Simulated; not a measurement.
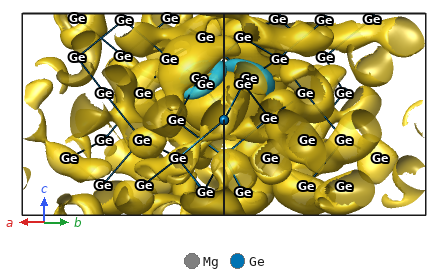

Figure 1: Mg on a germanium site in Ge (48-site supercell, charge −1 at the neutral defect's positions). Change of density from the neutral defect, for each electron added, positive where density is gained: yellow surfaces at +0.0015 and cyan ones at −0.0015 1/Å³, in the supercell (defect at the centre) seen along [110] (the regions close to the nuclei are left out). Cores are masked to 0.9 Å (Mg) and 0.8 Å (Ge).

Host space group P4_32_12; k mesh 2×2×2, Gaussian smearing of 0.05 eV; spin-polarised; the charge is compensated by a uniform background, with no correction for the cell's size. The whole host distorts in the relaxation (its database cell isn't a minimum at this level), so more than the defect changes. The Mg atom has relaxed 0.4 Å away from where it was put; distances are from its end position. The defect started at one place with small seeded moments; other sites and spin states weren't tried.

Level of theory: DFT PBE, scalar-relativistic, plane waves, PAW.

In a PAW calculation such maps are meaningful between the atoms, not at the nuclei.

> Does the defect hold the charge?

The map is the change of the whole density, so it holds the host's screening as well as the carrier: about 10 % of it stands above the even share that like atoms far from the site hold, and about 20 % lies on the five atoms within 2.8 Å of the site, out of 48. The largest shares are on two Ge atoms 2.7 Å from the site (10 % together).
Shares are sums over atomic cells sized by the Bader volumes.
Neither charge state keeps a moment in this calculation; in the one with an odd electron count both spins share partly filled bands, which isn't shown to be the ground state.
The charged cell has no gap at its Fermi level and the moment changes by less than the charge: the charge is exchanged largely with partly filled bands or levels, so in this small cell it isn't a clean charge state of the defect, whatever the isolated defect does.
The neutral cell has no gap at its Fermi level: its highest electrons sit in a partly filled band, so moments needn't be whole; PBE's narrow gaps, its spreading of carriers and the small cell can add to this.

Cost: 4 timed runs behind this (inputs of 48 atoms) needed 18 s to 7.9 min of wall time each, on 8 threads of Arm Neoverse V2. Launch command: `dft run input.yaml --threads 8 --pin off --max-ram 16384MiB --backend cpu --events-out ev --progress --plain --runs-dir out`. The machines were shared, so the times are rough. The program was a development build.
